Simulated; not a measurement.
# Calculations on Ti

### Relaxation

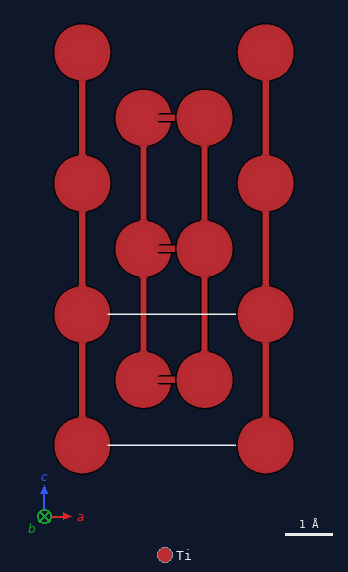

Starting structure of a crystal of Ti (set up in P6/mmm). Style: ball-and-stick. Shown: the cell of the calculation, repeated 1 × 1 × 3 with one cell outlined, along the b axis.

All numbers below come from an electronic-structure code, DFT PBEsol, scalar-relativistic, plane waves, PAW.

Input file:
```yaml
crystal:
  lattice:
    - [4.5673748306, 0.0, 0.0]
    - [-2.2836874153, 3.9554626319, 0.0]
    - [0.0, 0.0, 2.82624427]
  atoms:
    - { symbol: Ti, position: [0.0, 0.0, 0.0] }
    - { symbol: Ti, position: [0.33333333, 0.66666667, 0.5] }
    - { symbol: Ti, position: [0.66666667, 0.33333333, 0.5] }
basis:
  ecutwfc: 420
kpoints:
  mp_grid: { grid: [12, 12, 14] }
hamiltonian:
  xc: pbesol
scf:
  occupations: { method: gaussian, width: 0.1 }
output:
  forces: true
  stress: true
  eigenvalues: true
relax:
  adjacent_minimum: "off"
  f_tol: 0.005
  max_steps: 80
  cell: { stress_tol: 0.05 }
```

Command:
```bash
dft run input.yaml --threads 1 --pin off --max-ram 2560MiB --backend cpu --events-out ev --progress --plain --runs-dir out
```

### Predict the outcome.

No atom moves by more than 0.005 Å relative to the cell. Cell: a = b 4.567 → 4.515 Å (−1.1 %), c 2.826 → 2.799 Å (−1.0 %). Volume −3.2 %. Some distances before and after: Ti1–Ti2 2.992 → 2.959 Å, Ti2–Ti3 2.637 → 2.607 Å, Ti1–Ti1 2.826 → 2.799 Å. The space group stays P6/mmm (No. 191). The energy falls by 6.5 meV per atom in 3 accepted moves (4 points after the start). All forces vanish by symmetry, so only the cell relaxes. The pressure goes from −3.71 to −0.01 GPa. The SCF was repeated once at an unchanged geometry on a basis and grid sized afresh for the cell, which shifted the energy by less than 0.05 meV per atom at most.

The end point in the same view:

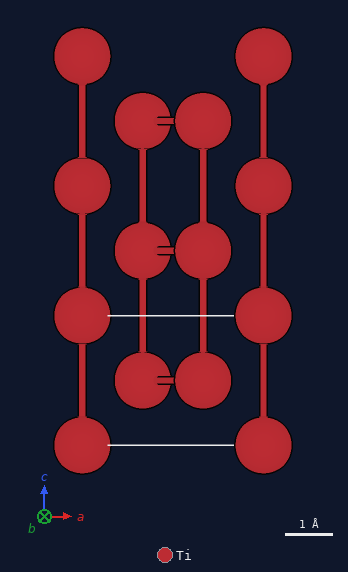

### Relaxation

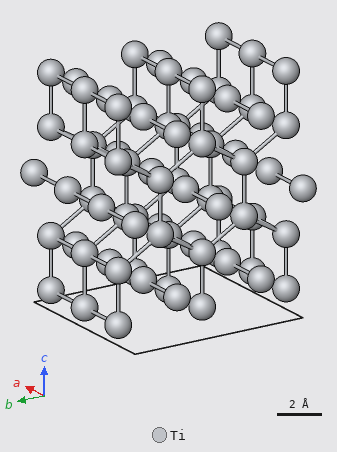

This is the input geometry for a relaxation of a slab of composition Ti (cut from the P6/mmm phase). The picture is a ball-and-stick view of the 3 × 2 repeat of the cell, outlined in the plane, without the vacuum, seen from a free direction.

Case: (1 0 0) slab, atoms relaxed. The slab is the (1 0 0) face of Ti.

The calculation used DFT PBE, scalar-relativistic, plane waves, PAW.

Input file:
```yaml
crystal:
  lattice:
    - [2.8321726474, 0.0, 0.0]
    - [0.0, 4.579536301, 0.0]
    - [0.0, 0.0, 25.5759860647]
  atoms:
    - { symbol: Ti, position: [0.5, 0.0, 0.2932438257] }
    - { symbol: Ti, position: [0.0, 0.5, 0.3449328693] }
    - { symbol: Ti, position: [0.5, 0.0, 0.3966219129] }
    - { symbol: Ti, position: [0.5, 0.5, 0.4483109564] }
    - { symbol: Ti, position: [0.0, 0.0, 0.5] }
    - { symbol: Ti, position: [0.5, 0.5, 0.5516890436] }
    - { symbol: Ti, position: [0.5, 0.0, 0.6033780871] }
    - { symbol: Ti, position: [0.0, 0.5, 0.6550671307] }
    - { symbol: Ti, position: [0.5, 0.0, 0.7067561743] }
basis:
  ecutwfc: 420
kpoints:
  mp_grid: { grid: [12, 8, 1] }
hamiltonian:
  xc: pbe
scf:
  occupations: { method: gaussian, width: 0.1 }
output:
  forces: true
  eigenvalues: true
  write_density: true
  write_potential: true
  elf: true
  volumetric_format: npy
relax:
  adjacent_minimum: "off"
  f_tol: 0.02
  max_steps: 60
efield:
  axis: 3
  dipole_correction: true
  ramp_width: 0.04
```

Run as
```bash
dft run input.yaml --threads 1 --pin off --max-ram 2560MiB --backend cpu --events-out ev --progress --plain --runs-dir out
```

Question: What does the optimiser find from here?

Answer: The energy falls by 31.8 meV per cell of the calculation in 3 geometry steps. Largest force component: 0.35 eV/Å at the start, 0.016 eV/Å at the end. The largest moves relative to the layer's centre, 0.068 Å, are those of Ti1 and Ti9. Ti1 goes along the normal (+c). The cell stays as it was. Some distances before and after: Ti1–Ti3 2.644 → 2.556 Å, Ti4–Ti6 2.644 → 2.613 Å, Ti2–Ti3 2.999 → 2.975 Å, Ti3–Ti5 2.999 → 3.018 Å.

After the run, drawn alike:

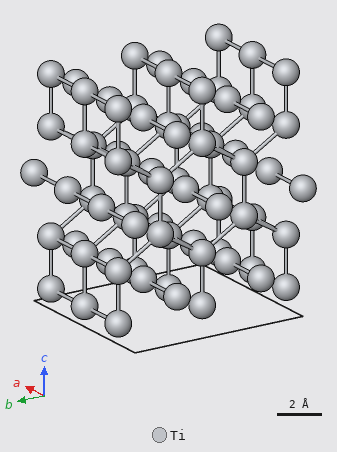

### A change

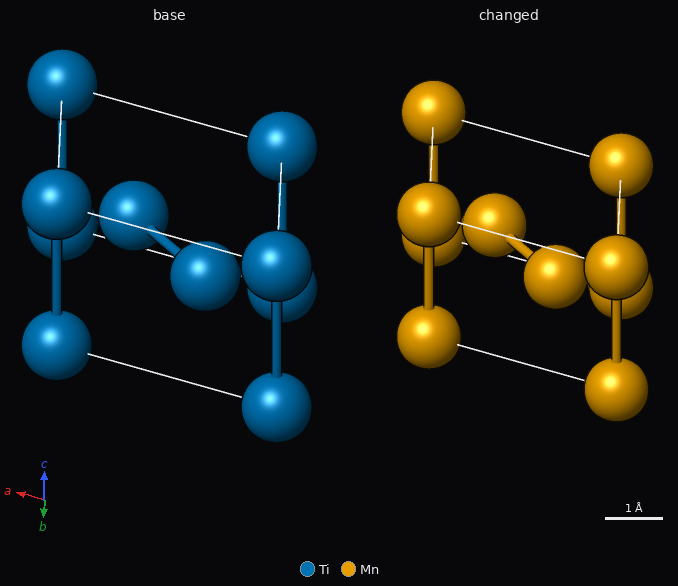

Left: crystalline Ti (set up in P6/mmm). Right: the same structure after one change, at the same scale. The picture is a ball-and-stick view of the cell of the calculation, seen from a free direction.

Theory: DFT PBEsol, scalar-relativistic, plane waves, PAW. (plane-wave cutoff 420 eV; occupations gaussian; smearing width 0.1 eV; no spin polarisation) The k-mesh is chosen for each cell (12×12×14, 12×12×18).

What was changed?

Every titanium atom is replaced by manganese, which gives Mn. Cell and atoms are relaxed again (to zero pressure within 0.1 GPa, forces under 0.01 eV/Å).

How do the computed properties respond?

The volume per atom goes from 16.47 to 10.38 Å³. The volume changes by −37.0 %, with a = b 4.515 → 3.852 Å (−14.7 %), c 2.799 → 2.424 Å (−13.4 %). The space group stays P6/mmm (No. 191).

Wall-clock times, where recorded: PBEsol cell relaxation (2 runs, 3 atoms), 24 to 50 s each; PBE relaxation (9 atoms), 5.2 min. They ran on one thread of Intel Xeon 6975P-C (Granite Rapids) or virtual AMD Turin (Zen 5). This isn't a like-for-like benchmark. The hosts were shared with other jobs. The program was a development build.
